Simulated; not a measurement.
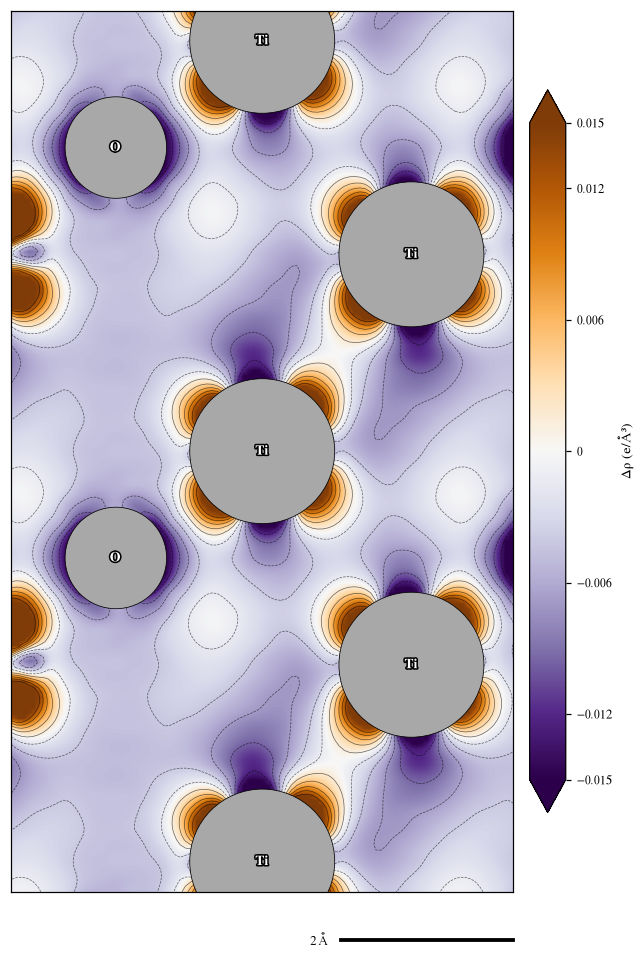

Ti₆O. Difference of the valence pseudo-densities of two functionals at the same geometry, on the (100) plane of the calculation cell: PBE less PBE+U.

Space group P-31m; a structure taken from a database or generated by program, which may or may not match a known phase; computed without spin polarisation.

Both computed with an electronic-structure code (plane waves, PAW), on the same k-point mesh. Grey discs cover the atomic cores.

```
CELL_PARAMETERS angstrom
5.11433 0.00000 0.00000
-2.55717 4.42914 0.00000
0.00000 0.00000 4.74915
ATOMIC_POSITIONS crystal
Ti 0.33120 0.00000 0.26018
Ti 0.00000 0.33120 0.26018
Ti 0.66880 0.66880 0.26018
Ti 0.00000 0.66880 0.73982
Ti 0.66880 0.00000 0.73982
Ti 0.33120 0.33120 0.73982
O 0.00000 0.00000 0.00000
```

Where does the change of functional move the electrons?

Against PBE+U, PBE gives less density around O (−0.008 e/Å³ on average at 0.7 Å from the nucleus), less density in the space between the atoms (−0.004 e/Å³ on average) and a change of +0.005 e/Å³ at the midpoint of Ti–O.

Wall-clock times with 7 atoms in the input: PBE single point, 74 s; PBE+U single point, 1.7 min. They ran on one thread of AMD EPYC 9R45 (Zen 5). Each time covers all that its run computed. The hosts were shared, and the program was a development build.
